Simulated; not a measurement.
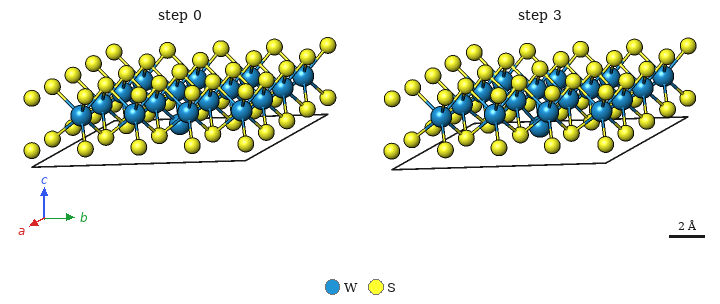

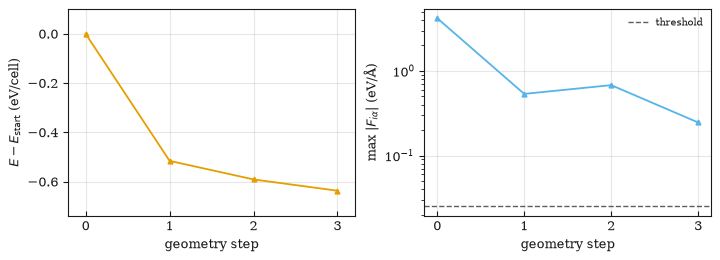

First and last geometry of a relaxation of a defect cell of composition W17S31, with the history of the run. A ball-and-stick model of the cell of the calculation, outlined in the plane, without the vacuum (origin shifted), seen slightly off an axis.

Case: W on a S site (i), charge +0, atoms relaxed at the host's cell.

Theory: DFT PBE+D3(BJ), scalar-relativistic, plane waves, PAW. Settings: plane-wave cutoff 420 eV; k-point mesh 2 × 2 × 2; occupations gaussian; smearing width 0.01 eV; no spin polarisation; atoms relaxed in a fixed cell; force threshold 0.025 eV/Å; at most 45 steps.

Read the history and describe the run.

The run was cut off at its time limit before the relaxation converged, so the last structure is only a point on the way. The atom that moves furthest relative to the structure's centre is an S atom (0.18 Å along the normal (+c)). Largest moves by element: S 0.18 Å, W 0.15 Å. The cell stays as it was. Among the contacts that change: W–W 2.411 → 2.570 Å, W–W 3.160 → 3.100 Å, S–W 2.411 → 2.447 Å, W–W 3.160 → 3.177 Å. Among the angles between lasting bonds that change: W–W–W 81.9° → 74.2°, W–W–S 81.6° → 88.3°, W–W–S 81.9° → 75.4°. The energy falls by 0.637 eV per cell of the calculation in 3 geometry steps. Largest force component: 4.2 eV/Å at the start, 0.25 eV/Å at the end.
